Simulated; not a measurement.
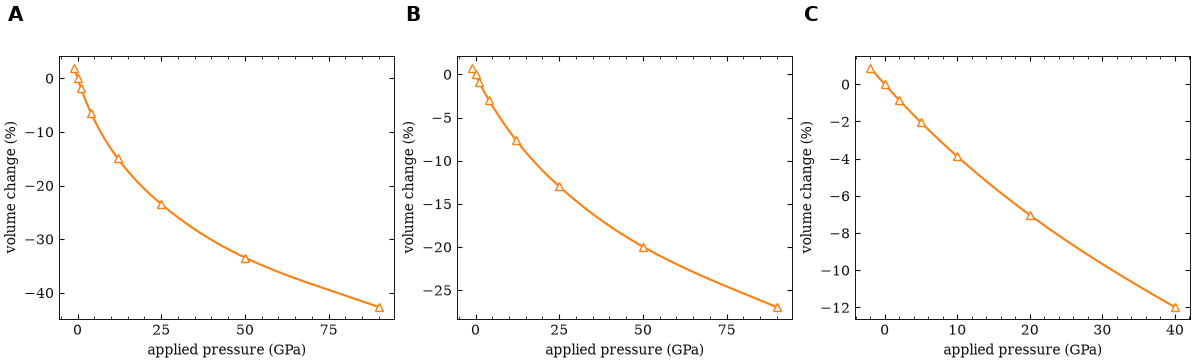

Each panel shows the volume change against applied pressure for one of these solids: CaAu₅, F-43m (No. 216), 19.2 Å³/atom; ScPt₃, Pm-3m (No. 221), 15.4 Å³/atom; SrC₂, I4/mmm (No. 139), 18.4 Å³/atom.

Method: volume, enthalpy and cell of a crystal along a series of hydrostatic pressures at zero temperature, keeping its symmetry; changes are against the given cell; the k mesh follows the cell and the gap; plane waves with PAW datasets, Γ-centred k mesh; energies extrapolated to zero smearing. Level: PBEsol, no spin polarisation.

### Which panel belongs to which solid?

A is SrC₂ (volume change from −42.70 % to 2.00 %); B is CaAu₅ (volume change from −26.98 % to 0.79 %); C is ScPt₃ (volume change from −11.99 % to 0.90 %).

For CaAu₅, limits of the calculation: far from the equilibrium volume.

For SrC₂, limits of the calculation: a crossing between the sampled k points may be missed; far from the equilibrium volume; narrow smearing for a metal.

Timing: 23 timed runs behind this (inputs of 3 to 6 atoms) took 6.6 s to 2.4 min of wall time each (median 34 s), on one thread of various AMD EPYC and Arm Neoverse processors. The hosts were shared, and the program was a development build.
